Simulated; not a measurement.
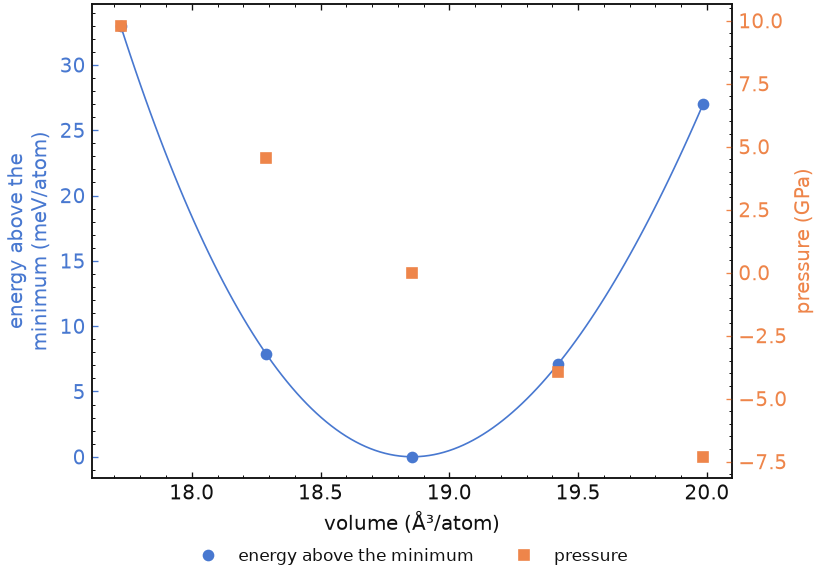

How it was computed, with an electronic-structure code: third-order Birch-Murnaghan fit to density functional energies at scaled volumes of the given relaxed cell, shape and atoms relaxed at each volume (as far as symmetry leaves them free); energies count from the fitted minimum; plane waves with PAW datasets, Γ-centred k mesh. Level: PBEsol, no spin polarisation.

wave cutoff 420 eV; k mesh 12×12×4; occupations Gaussian; smearing width 0.1 eV.

Cell as given: a = 3.347 Å, b = 3.347 Å, c = 11.664 Å, α = 90.00°, β = 90.00°, γ = 120.00°; 6 atoms.

**Figure.** Energy above the minimum and pressure against volume for Hf₂S, space group P6_3/mmc (No. 194).

A third-order Birch–Murnaghan fit gives V0 = 18.86 Å³/atom, B0 = 141 GPa and B′ = 3.9. The energy above the minimum is 33.0 meV/atom at volume 17.724 Å³/atom and 27.0 meV/atom at 19.986 Å³/atom; the lowest computed point is at volume 18.855 Å³/atom (0.0 meV/atom). The pressure falls from 9.80 GPa at volume 17.724 Å³/atom to −7.31 GPa at 19.986 Å³/atom, and changes sign near 18.86 Å³/atom. The solid is metallic at every point.

Wall times with 6 atoms in the input, where recorded: PBEsol cell relaxation, 83 s on 2 threads; PBEsol fixed-volume relaxation (4 runs), 1.7 to 2.3 min each on one thread. They ran on Arm Neoverse V2. Each time covers all that its run computed. The hosts were shared, and the program was a development build.
